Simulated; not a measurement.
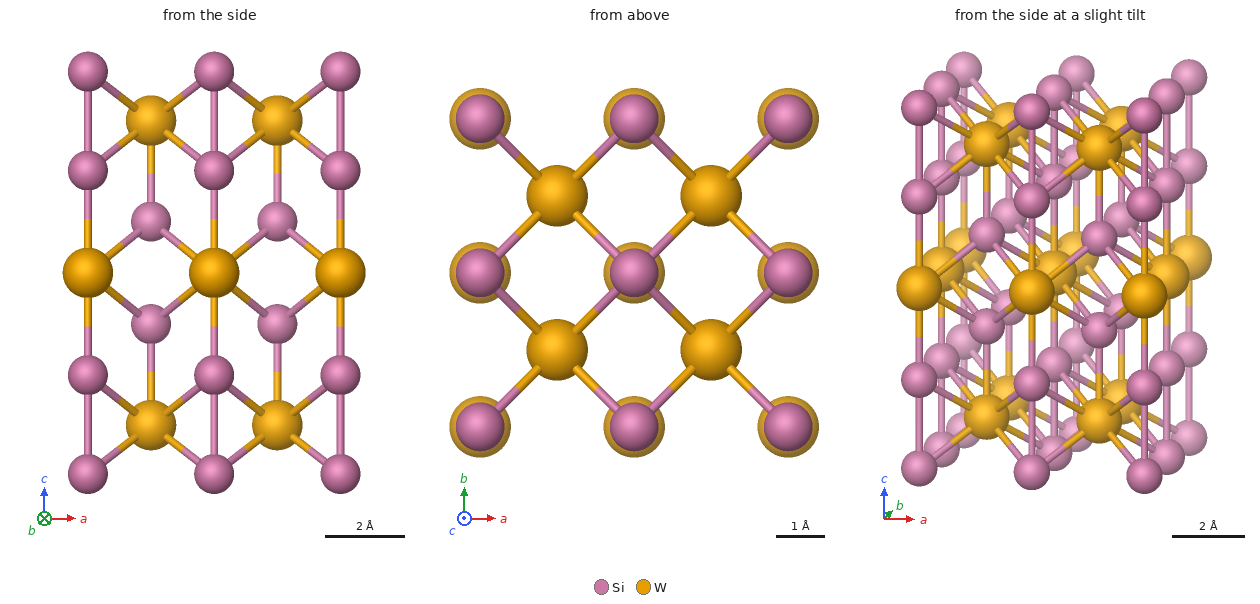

A ball-and-stick picture of a periodic slab, seen from the side, from above and from the side at a slight tilt. The surface normal points up in side views; the vacuum is left out. 2×2 cells are drawn in the plane, with atoms at the edges repeated.

The cell holds 6 Si, 3 W. The slab was cut from bulk Si2W (I4/mmm).

What is exposed at the top and at the bottom?

The top face ends in Si, the bottom face in Si. The two faces are alike.

Estimate the thickness.

About 10 Å from the lowest to the highest atom.

What layers make up the slab, from top to bottom?

Nine planes: Si / W / Si / Si / W / Si / Si / W / Si.

Give the Miller indices of the face.

(0 0 1).

Level of theory: DFT r2SCAN, scalar-relativistic, plane waves, PAW. Settings were an energy cutoff of 500 eV, k-grid 11×11×1, Gaussian smearing of 0.1 eV, no spin polarisation.

What is the work function on either side?

4.57 eV on both faces.

The starting point was a structure based on an entry of the Crystallography Open Database, from which, or from its relaxed cell, a slab was cut. The atoms were relaxed in a fixed cell with DFT r2SCAN, scalar-relativistic, plane waves, PAW.

Time and hardware: the r2SCAN relaxation behind this (9 atoms in its input) took 4 min of wall time on one thread of Intel Xeon Platinum 8259CL (Skylake/Cascade Lake), with a peak memory of 1.1 GiB. The command was `dft run input.yaml --threads 1 --pin off --max-ram 2560MiB --backend cpu --events-out ev --progress --plain --runs-dir out`. The host was shared with other jobs. The program was a development build.
